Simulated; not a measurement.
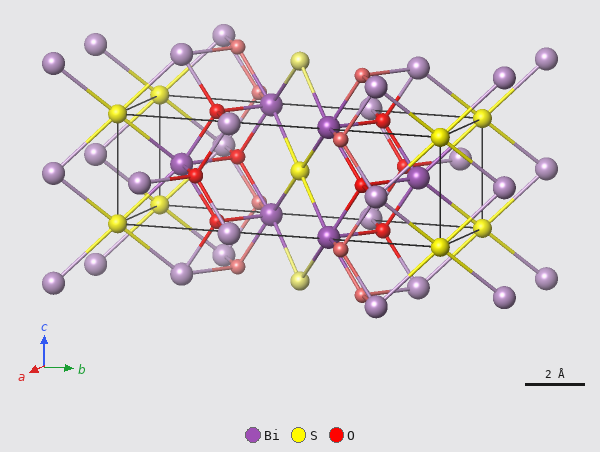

Fig. 1: The starting structure (ball-and-stick view of the cell of the calculation, seen slightly off an axis; neighbours outside the cell are drawn fainter). An atom can appear more than once, as a periodic image.

# Bi₂SO₂: geometry relaxation (part 1 of 2)

The run: geometry relaxation of Bi₂SO₂ (10 atoms in the cell). Method and program: DFT r2SCAN, scalar-relativistic, plane waves, PAW, no spin polarisation.

The structure derives from a Materials Project entry. It belongs to a series of runs on one base structure; here: the database's cell, atoms relaxed.

## What the program printed
```
Warning: output.stress: scf.convergence.dr2_threshold = 1e-7 eV (the SCF's general default) is looser than the 1e-9 eV advised for a printed stress (1e-10 eV for each atom of the cell: 10). What an SCF threshold leaves in a stress goes as its square root, and in the free energy as the threshold itself, and one threshold admits the most on a small cell: of the crystals measured, under no hybrid functional and no lock of the moments, on runs that ended without the residual-converged pass, on stresses that held no estimate of that error, the worst erred by over 100 MPa in a component at 1e-7 eV an atom and by under 5 at 1e-10. Every solve of this run answers to scf.convergence.dr2_threshold, and the tensor of one is reported: a single SCF on the reported geometry and on this run's grids (its basis.xc_grid and basis.ecutrho_ratio typed), with scf.convergence.dr2_threshold at 1e-9 eV or tighter, prints it and tightens no other solve. Else set scf.convergence.dr2_threshold to 1e-9 eV or tighter. The threshold is an SCF's pass mark: one that does not reach it within its budget of iterations ends unconverged, or closes short of it on a stop that the run arms, and scf.convergence.dr2_threshold's page says what that costs each kind of run
Engine: dft, x86_64-unknown-linux-gnu
Pseudopotentials: kind: paw
Pseudopotential: Bi, paw, valence charge 15, recommended cutoff 500 eV (meta_gga), Bi.paw
Pseudopotential: S, paw, valence charge 6, recommended cutoff 500 eV (meta_gga), S.paw
Pseudopotential: O, paw, valence charge 6, recommended cutoff 500 eV (meta_gga), O.paw
Functional definition: r2SCAN
  parameter k0 = 0.174
  parameter k1 = 0.065
  parameter a1 = 4.9479
  exchange = r2scan_x(k0 = k0, k1 = k1, a1 = a1)
  correlation = r2scan_c
Crystal: 10 atoms, lattice volume = 178.246 Å³
Basis set: ecut = 500 eV, 4451 PW (Γ), exchange–correlation on 120×360×120 points (64 copies of the dense FFT grid, shifted against one another)
Bands: 58, of which v1, the nominal top of the filled ones, is band 48 counted from 1 (47 counted from 0)
Symmetry: 8 space group operations
Space group: Pnnm (ITA 58), of the structure as read, at distance tolerance 5.6e-5 Å
k-points: 75 of 256
Non-local potential: Bi, projectors of the file, l = 0: 2, l = 1: 2, l = 2: 2, l = 3: 2
Non-local potential: S, projectors of the file, l = 0: 2, l = 1: 2, l = 2: 2
Non-local potential: O, projectors of the file, l = 0: 2, l = 1: 2, l = 2: 1
PAW form: soft (Blöchl's): semilocal exchange-correlation on the pseudo side does not see the compensation charge
PAW frozen core: Bi, regenerated for the run's functional (the file was generated under x = pbe(κ = 0.804, μ = 0.2195149727645171), c = pbe(β = 0.06672455060314922))
PAW frozen core: S, regenerated for the run's functional (the file was generated under x = pbe(κ = 0.804, μ = 0.2195149727645171), c = pbe(β = 0.06672455060314922))
PAW frozen core: O, regenerated for the run's functional (the file was generated under x = pbe(κ = 0.804, μ = 0.2195149727645171), c = pbe(β = 0.06672455060314922))
PAW one-centre angular grid: Bi, 590 points (default); XC on 160 Gauss nodes
PAW one-centre angular grid: S, 302 points (default); XC on 160 Gauss nodes
PAW one-centre angular grid: O, 302 points (default); XC on 160 Gauss nodes
Initial density: superposition of atomic densities (neutral atoms: chi_scale 0, normalization atom), corrected by the library's trained network
Initial wavefunctions: pseudopotential atomic-orbital guess
Functional: x = r2scan, c = r2scan; τ floored in thin density (d = 2e-4 eV/Å³)
SCF iter   1: F=—  HF=-53730.070593 eV  |F-HF|=—  |Δ(HF+E_count)|=         —  Δρ=7.08e-3  dr2=8.91e-2  dr2_τ=2.36e-1  ethr=1.77e-3  ⟨swp⟩=6.0  Hψ=16387  notcnv=0
preconditioner: auto → Resta (q_TF=auto, 2.461 Å⁻¹)  ε∞=3.2  [insulator: Δε(μ)=1.214 eV  Ē_g=18.237 eV  σ=0.020 eV  W_gap=1.00  n_scr=48 (ndim 8)  ℏωp=27.3 eV  f_vac=0.000  D(μ)=0.00/eV (n_scr^D=0)  ε∞_Penn≈3.2]
SCF iter   2: F=—  HF=-53730.218447 eV  |F-HF|=—  |Δ(HF+E_count)|=   1.48e-1  Δρ=4.16e-3  dr2=1.99e-2  dr2_τ=1.96e-3  ethr=9.28e-5  ⟨swp⟩=2.1  Hψ=7626  notcnv=0  defer=259
SCF iter   3: F=—  HF=-53730.219389 eV  |F-HF|=—  |Δ(HF+E_count)|=   9.42e-4  Δρ=1.17e-3  dr2=2.51e-3  dr2_τ=3.10e-4  ethr=2.08e-5  ⟨swp⟩=2.0  Hψ=5097  notcnv=0  defer=259
SCF iter   4: F=—  HF=-53730.219444 eV  |F-HF|=—  |Δ(HF+E_count)|=   5.47e-5  Δρ=4.66e-4  dr2=4.66e-4  dr2_τ=3.98e-5  ethr=2.61e-6  ⟨swp⟩=2.0  Hψ=6509  notcnv=0  defer=259
SCF iter   5: F=—  HF=-53730.219311 eV  |F-HF|=—  |Δ(HF+E_count)|=   1.33e-4  Δρ=1.00e-4  dr2=1.32e-5  dr2_τ=1.49e-6  ethr=4.86e-7  ⟨swp⟩=2.0  Hψ=5432  notcnv=0  defer=259
SCF iter   6: F=-53730.219321 eV  HF=-53730.219321 eV  |F-HF|=4.65e-7  |Δ(HF+E_count)|=   9.12e-6  Δρ=2.36e-5  dr2=9.19e-7  dr2_τ=3.69e-8  ethr=2.60e-9  ⟨swp⟩=16.1  Hψ=44566  notcnv=0
SCF 1 converged in 6 iterations: F = -53730.219321 eV  dr2 = 9.19e-7
  greatest PAW one-centre occupation: 0.990 electrons in one spin orbital (limit 2), on the Bi atom at site 1 (counted from 0), in its partial waves of l = 2
relax step   1: F+E_penalty+E_count = -53730.21932097 eV  Δ(F+E_penalty+E_count) = +0.000e0 eV  max|allowed force component| = 6.595e-2 eV/Å  Δτ_max = 0.0000 Å  (6 SCF iters, dr2 threshold 2.50e-6 eV, accepted)
Initial density: handed on by an earlier stage of this run
Initial wavefunctions: those handed on with the density
iter 1 solved again at ethr=5.99e-7 eV; its pass at ethr=3.10e-3 eV (dr2=5.75e-4 eV) is discarded
SCF iter   1: F=—  HF=-53730.215073 eV  |F-HF|=—  |Δ(HF+E_count)|=         —  Δρ=7.24e-4  dr2=5.72e-4  dr2_τ=6.89e-3  ethr=5.99e-7  ⟨swp⟩=2.7  Hψ=13394  notcnv=0  defer=262
preconditioner: auto → Resta (q_TF=auto, 2.461 Å⁻¹)  ε∞=3.2  [insulator: Δε(μ)=1.204 eV  Ē_g=18.252 eV  σ=0.020 eV  W_gap=1.00  n_scr=48 (ndim 8)  ℏωp=27.3 eV  f_vac=0.000  D(μ)=0.00/eV (n_scr^D=0)  ε∞_Penn≈3.2]
SCF iter   2: F=—  HF=-53730.220645 eV  |F-HF|=—  |Δ(HF+E_count)|=   5.57e-3  Δρ=2.92e-4  dr2=1.43e-4  dr2_τ=5.54e-6  ethr=5.95e-7  ⟨swp⟩=3.0  Hψ=8404  notcnv=0  defer=262
SCF iter   3: F=—  HF=-53730.220606 eV  |F-HF|=—  |Δ(HF+E_count)|=   3.86e-5  Δρ=1.78e-4  dr2=4.11e-5  dr2_τ=2.87e-6  ethr=1.48e-7  ⟨swp⟩=2.5  Hψ=5716  notcnv=0  defer=262
SCF iter   4: F=—  HF=-53730.220622 eV  |F-HF|=—  |Δ(HF+E_count)|=   1.57e-5  Δρ=6.03e-5  dr2=5.73e-6  dr2_τ=8.03e-7  ethr=4.28e-8  ⟨swp⟩=3.0  Hψ=7527  notcnv=0  defer=262
SCF iter   5: F=—  HF=-53730.220621 eV  |F-HF|=—  |Δ(HF+E_count)|=   6.96e-7  Δρ=2.20e-5  dr2=9.30e-7  dr2_τ=7.73e-8  ethr=5.97e-9  ⟨swp⟩=2.0  Hψ=6136  notcnv=0  defer=262
SCF iter   6: F=-53730.220621 eV  HF=-53730.220621 eV  |F-HF|=1.43e-8  |Δ(HF+E_count)|=   3.27e-8  Δρ=7.40e-6  dr2=8.79e-8  dr2_τ=4.23e-9  ethr=2.83e-10  ⟨swp⟩=15.5  Hψ=33573  notcnv=0
SCF 2 converged in 6 iterations: F = -53730.220621 eV  dr2 = 8.79e-8
  greatest PAW one-centre occupation: 0.990 electrons in one spin orbital (limit 2), on the Bi atom at site 3 (counted from 0), in its partial waves of l = 2
relax step   2: F+E_penalty+E_count = -53730.22062132 eV  Δ(F+E_penalty+E_count) = -1.300e-3 eV  max|allowed force component| = 5.200e-2 eV/Å  Δτ_max = 0.0075 Å  (6 SCF iters, dr2 threshold 2.72e-7 eV, accepted)
SCF iter   1: F=—  HF=-53730.212857 eV  |F-HF|=—  |Δ(HF+E_count)|=         —  Δρ=8.52e-4  dr2=8.28e-4  dr2_τ=1.19e-2  ethr=1.04e-5  ⟨swp⟩=3.3  Hψ=10939  notcnv=0  defer=262
preconditioner: auto → Resta (q_TF=auto, 2.461 Å⁻¹)  ε∞=3.2  [insulator: Δε(μ)=1.215 eV  Ē_g=18.254 eV  σ=0.020 eV  W_gap=1.00  n_scr=48 (ndim 8)  ℏωp=27.3 eV  f_vac=0.000  D(μ)=0.00/eV (n_scr^D=0)  ε∞_Penn≈3.2]
SCF iter   2: F=—  HF=-53730.221906 eV  |F-HF|=—  |Δ(HF+E_count)|=   9.05e-3  Δρ=3.20e-4  dr2=1.52e-4  dr2_τ=7.83e-6  ethr=8.62e-7  ⟨swp⟩=2.0  Hψ=9117  notcnv=0  defer=260
SCF iter   3: F=—  HF=-53730.221876 eV  |F-HF|=—  |Δ(HF+E_count)|=   2.97e-5  Δρ=2.05e-4  dr2=5.76e-5  dr2_τ=3.96e-6  ethr=1.59e-7  ⟨swp⟩=1.5  Hψ=5162  notcnv=0  defer=260
SCF iter   4: F=—  HF=-53730.221903 eV  |F-HF|=—  |Δ(HF+E_count)|=   2.69e-5  Δρ=3.18e-5  dr2=1.19e-6  dr2_τ=1.04e-7  ethr=6.00e-8  ⟨swp⟩=2.2  Hψ=7544  notcnv=0  defer=260
SCF iter   5: F=—  HF=-53730.221904 eV  |F-HF|=—  |Δ(HF+E_count)|=   4.21e-7  Δρ=1.45e-5  dr2=3.55e-7  dr2_τ=1.31e-8  ethr=1.76e-10  ⟨swp⟩=16.0  Hψ=37556  notcnv=0
SCF iter   6: F=-53730.221904 eV  HF=-53730.221904 eV  |F-HF|=9.59e-8  |Δ(HF+E_count)|=   3.44e-8  Δρ=8.81e-6  dr2=1.32e-7  dr2_τ=1.23e-8  ethr=1.76e-10  ⟨swp⟩=9.8  Hψ=29679  notcnv=0
SCF 3 converged in 6 iterations: F = -53730.221904 eV  dr2 = 1.32e-7
relax step   3: F+E_penalty+E_count = -53730.22190352 eV  Δ(F+E_penalty+E_count) = -1.282e-3 eV  max|allowed force component| = 4.012e-2 eV/Å  Δτ_max = 0.0097 Å  (6 SCF iters, dr2 threshold 1.69e-7 eV, accepted)
SCF iter   1: F=—  HF=-53730.160397 eV  |F-HF|=—  |Δ(HF+E_count)|=         —  Δρ=2.59e-3  dr2=7.35e-3  dr2_τ=1.14e-1  ethr=7.80e-5  ⟨swp⟩=5.0  Hψ=11765  notcnv=0  defer=255
preconditioner: auto → Resta (q_TF=auto, 2.461 Å⁻¹)  ε∞=3.2  [insulator: Δε(μ)=1.223 eV  Ē_g=18.256 eV  σ=0.020 eV  W_gap=1.00  n_scr=48 (ndim 8)  ℏωp=27.3 eV  f_vac=0.000  D(μ)=0.00/eV (n_scr^D=0)  ε∞_Penn≈3.2]
SCF iter   2: F=—  HF=-53730.222827 eV  |F-HF|=—  |Δ(HF+E_count)|=   6.24e-2  Δρ=9.60e-4  dr2=1.18e-3  dr2_τ=7.78e-5  ethr=7.65e-6  ⟨swp⟩=3.0  Hψ=9550  notcnv=0  defer=255
SCF iter   3: F=—  HF=-53730.222976 eV  |F-HF|=—  |Δ(HF+E_count)|=   1.50e-4  Δρ=5.83e-4  dr2=4.06e-4  dr2_τ=3.47e-5  ethr=1.23e-6  ⟨swp⟩=1.6  Hψ=5284  notcnv=0  defer=255
SCF iter   4: F=—  HF=-53730.223146 eV  |F-HF|=—  |Δ(HF+E_count)|=   1.69e-4  Δρ=7.72e-5  dr2=6.22e-6  dr2_τ=7.96e-7  ethr=4.23e-7  ⟨swp⟩=2.5  Hψ=7238  notcnv=0  defer=255
SCF iter   5: F=—  HF=-53730.223150 eV  |F-HF|=—  |Δ(HF+E_count)|=   4.62e-6  Δρ=3.45e-5  dr2=1.80e-6  dr2_τ=6.98e-8  ethr=9.98e-10  ⟨swp⟩=17.9  Hψ=44554  notcnv=0
SCF iter   6: F=-53730.223150 eV  HF=-53730.223151 eV  |F-HF|=4.29e-7  |Δ(HF+E_count)|=   4.05e-7  Δρ=1.83e-5  dr2=5.97e-7  dr2_τ=5.11e-8  ethr=9.98e-10  ⟨swp⟩=11.2  Hψ=37429  notcnv=0
SCF 4 converged in 6 iterations: F = -53730.223150 eV  dr2 = 5.97e-7
  Residual-converged pass: ⟨swp⟩=1.0  Hψ=4652  notcnv=0  max |occ|·‖R‖ = 7.1e-9 eV (tolerance 1.0e-8 eV)  dr2=5.97e-7  dr2_τ=5.11e-8  dr2_onsite=3.56e-8  max |Δocc| = 0.0e0
relax step   4: F+E_penalty+E_count = -53730.22315025 eV  Δ(F+E_penalty+E_count) = -1.247e-3 eV  max|allowed force component| = 4.596e-3 eV/Å  Δτ_max = 0.0260 Å  (6 SCF iters, dr2 threshold 9.58e-7 eV, accepted)
iter 1 solved again at ethr=6.23e-10 eV; its pass at ethr=3.10e-3 eV (dr2=5.98e-7 eV) is discarded
SCF iter   1: F=—  HF=-53730.223151 eV  |F-HF|=—  |Δ(HF+E_count)|=         —  Δρ=1.83e-5  dr2=5.97e-7  dr2_τ=5.12e-8  ethr=6.23e-10  ⟨swp⟩=1.0  Hψ=10650  notcnv=0
preconditioner: auto → Resta (q_TF=auto, 2.461 Å⁻¹)  ε∞=3.2  [insulator: Δε(μ)=1.235 eV  Ē_g=18.253 eV  σ=0.020 eV  W_gap=1.00  n_scr=48 (ndim 8)  ℏωp=27.3 eV  f_vac=0.000  D(μ)=0.00/eV (n_scr^D=0)  ε∞_Penn≈3.2]
SCF iter   2: F=—  HF=-53730.223151 eV  |F-HF|=—  |Δ(HF+E_count)|=   7.32e-8  Δρ=7.86e-6  dr2=1.00e-7  dr2_τ=2.41e-8  ethr=1.04e-10  ⟨swp⟩=8.4  Hψ=32057  notcnv=0
SCF iter   3: F=-53730.223151 eV  HF=-53730.223151 eV  |F-HF|=5.92e-9  |Δ(HF+E_count)|=   3.83e-9  Δρ=3.87e-6  dr2=1.57e-8  dr2_τ=1.24e-9  ethr=1.04e-10  ⟨swp⟩=8.9  Hψ=26769  notcnv=0
SCF 5 converged in 3 iterations: F = -53730.223151 eV  dr2 = 1.57e-8
relax step   5: F+E_penalty+E_count = -53730.22315061 eV  Δ(F+E_penalty+E_count) = -3.581e-7 eV  max|allowed force component| = 4.586e-3 eV/Å  Δτ_max = 0.0000 Å  (3 SCF iters, accepted)
iter 1 solved again at ethr=1.63e-11 eV; its pass at ethr=3.10e-3 eV (dr2=1.57e-8 eV) is discarded
SCF iter   1: F=—  HF=-53730.223151 eV  |F-HF|=—  |Δ(HF+E_count)|=         —  Δρ=3.87e-6  dr2=1.57e-8  dr2_τ=1.24e-9  ethr=1.63e-11  ⟨swp⟩=2.0  Hψ=13944  notcnv=0
SCF iter   2: F=-53730.223151 eV  HF=-53730.223151 eV  |F-HF|=2.84e-9  |Δ(HF+E_count)|=   5.11e-9  Δρ=2.32e-6  dr2=5.13e-9  dr2_τ=3.58e-10  ethr=1.63e-11  ⟨swp⟩=8.0  Hψ=25307  notcnv=0
SCF 6 converged in 2 iterations: F = -53730.223151 eV  dr2 = 5.13e-9
```

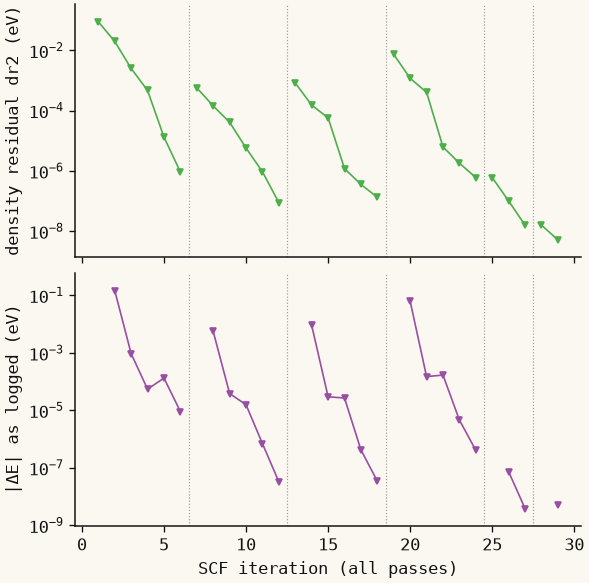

Fig. 2: Convergence of the self-consistent field: density residual dr2 and size of the energy change against the SCF iteration. Dotted lines part the SCF passes that the log prints in full.

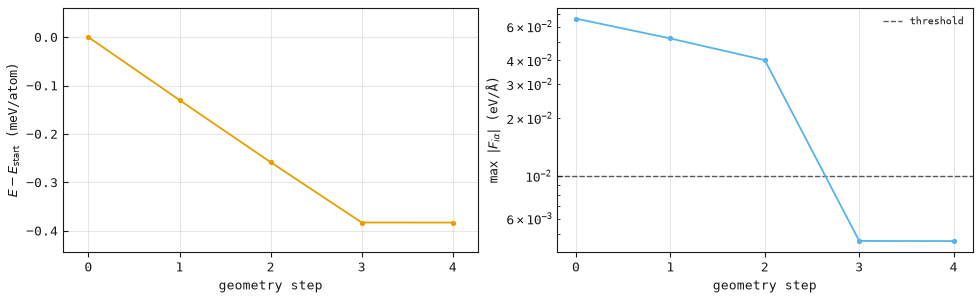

Fig. 3: Progress of the relaxation, step by step (the first geometry is step 0 here and step 1 in the log).

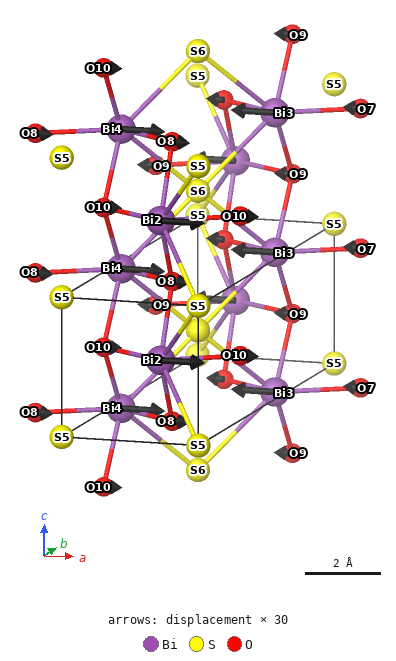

Fig. 4: The starting structure with the displacements as black arrows, magnified 30 times (ball-and-stick view of the cell of the calculation, repeated 1 × 1 × 2, with bonded neighbours outside it, seen slightly off an axis). The energy falls by 0.4 meV per atom in 4 geometry steps. The largest force component goes from 0.066 to 0.0046 eV/Å. The largest moves, 0.042 Å, are those of Bi1, Bi2, Bi3 and Bi4. By element the largest moves are Bi 0.042 Å, O 0.017 Å. S stays in place. The cell doesn't change. Among the contacts that change: Bi1–S5 3.049 → 3.027 Å, Bi1–O9 2.382 → 2.404 Å. The space group stays Pnnm (No. 58). (Atoms are counted from 1 in the order of the input.)

```
SCF converged after 2 iterations
Free energy (F): -53730.223151 eV
Harris-Foulkes:  -53730.223151 eV  (|F-HF|=2.84e-9)
Internal energy: -53730.223151 eV  (E = F + TS)
E sigma→0 (E₀):  -53730.223151 eV
Fermi energy:    10.592431 eV
--- Per-component energies (eV) ---
  E_band       = -358.722838
  E_kinetic    = 2119.454674
  E_local      = -7753.755049  (includes V_loc(G=0)·N_el)
  E_nonlocal   = 2509.929487
  E_hartree    = 2636.002333
  E_xc         = -1045.403424
  E_vxc        = -1241.238824  (∫ρ·V_xc dr)
  E_paw        = -44613.600249  (= ΣΔE_a)
  E_vpaw       = -1342.631981  (= ΣTr[D̂ρ^β])
  E_aug_tail   = 0.003026  (compensation charges beyond the density's cutoff)
  E_vtau       = 77.510512  (kinetic-family band-sum trace: ∫τ·v_τ [+ j·A + Jᵃ·Aᵃ] dr)
  E_ewald      = -7586.008841
  E_core_change = 3.154892  (= ΣΔE_core)
  E_smearing   = -0.000000  (= −TS)
  E_closure    = 0.000000  (closes the sum)
  Σ components = -53730.223151   (vs F -53730.223151, Δ=0.00e0)
```

The r2SCAN relaxation behind this (10 atoms in its input) took 2.1 min on 2 threads of Intel Xeon 6975P-C (Granite Rapids), with a peak memory of 1.6 GiB. The command was `dft run input.yaml --threads 2 --pin off --max-ram 5120MiB --backend cpu --events-out ev --progress --plain --runs-dir out`. The host was shared, and the program was a development build.
